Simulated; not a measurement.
Cr₂O₃

Space group R-3; the calculation finds a residual pressure of about 8 GPa at this fixed cell; spin-polarised. Net moment 12.0 μB in the 10-atom cell of the calculation; not all magnetic orders were tried. Effective Hubbard U: 3.7 eV on Cr d. Another magnetic order may lie lower. The cell comes from a database of computed structures, not from a measurement.

The calculation's input:

```
crystal:
  lattice:
    - [-2.5287131242, 4.379859609, 0.0]
    - [-5.0574262484, 0.0, 0.0]
    - [-2.5287131242, 1.459953203, 4.6934212267]
  atoms:
    - { symbol: Cr, position: [0.0, 0.0, 0.0], spin: 3.0 }
    - { symbol: Cr, position: [0.6874868, 0.6874868, 0.9375396], spin: 3.0 }
    - { symbol: Cr, position: [0.5, 0.5, 0.5], spin: 3.0 }
    - { symbol: Cr, position: [0.3125132, 0.3125132, 0.0624604], spin: 3.0 }
    - { symbol: O, position: [0.39040467, 0.71495462, 0.78096961] }
    - { symbol: O, position: [0.8863289, 0.60959533, 0.21903039] }
    - { symbol: O, position: [0.28504538, 0.8863289, 0.21903039] }
    - { symbol: O, position: [0.71495462, 0.1136711, 0.78096961] }
    - { symbol: O, position: [0.1136711, 0.39040467, 0.78096961] }
    - { symbol: O, position: [0.60959533, 0.28504538, 0.21903039] }
magnetization:
  spin_polarized: true
basis:
  ecutwfc: 420
  fft_grid_basis: typed
kpoints:
  mp_grid: { grid: [6, 6, 6] }
hamiltonian:
  xc: pbe
  hubbard: { sites: [{ species: Cr, l: d, u_eff: 3.7 }] }
  pseudopotentials: { kind: paw }
scf:
  occupations: { method: gaussian, width: 0.05 }
output:
  forces: true
  stress: true
  eigenvalues: true
  bader: true
  write_density: true
  volumetric_format: npy
  populations: true
  elf: true
```

Launched as:

```sh
dft run input.yaml --threads 2 --pin off --max-ram 4096MiB --backend cpu --events-out ev --progress --plain --runs-dir out
```

The picture shows the conventional cell (a = 5.06 Å, b = 5.06 Å, c = 14.08 Å, α = 90.00°, β = 90.00°, γ = 120.00°).

All numbers below come from DFT PBE+U, scalar-relativistic, plane waves, PAW.

> What will a map of ρ − Σ ρ(atoms) show?

Cr–O (1.97 Å): Δρ is +0.04 e/Å³ at the midpoint (close to a masked core, so read it with care).
- Cr–Cr (2.64 Å): Δρ is −0.02 e/Å³ at the midpoint.
- Over the whole cell, outside the masked cores, the largest gain lies at the edge of the masked core of O, and the largest loss lies at the edge of the masked core of Cr.
- In all about 0.30 e an atom is rearranged against the free atoms.
- Bader charges: Cr +1.77 to +1.84 and O −1.20 e.

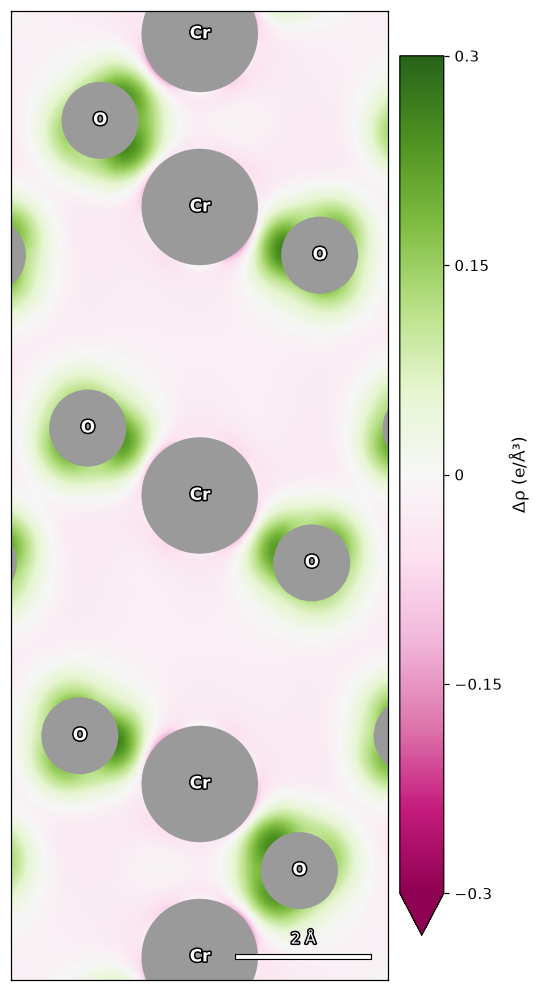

Computed deformation density: a map on the (100) plane of the conventional cell, with grey discs over the atomic cores.

Cores are masked to 0.9 Å (Cr) and 0.6 Å (O).

The plotted fields are those of the smooth pseudo-waves, so they aren't physical inside the PAW spheres.

The SCF state may not be the lowest one: other magnetic or orbital orders weren't excluded.

Run time: the run behind this (10 atoms in its input) needed 2.4 min (wall time) on 2 threads of Arm Neoverse N1, with a peak memory of 0.81 GiB. The host was shared with other jobs. The program was a development build.
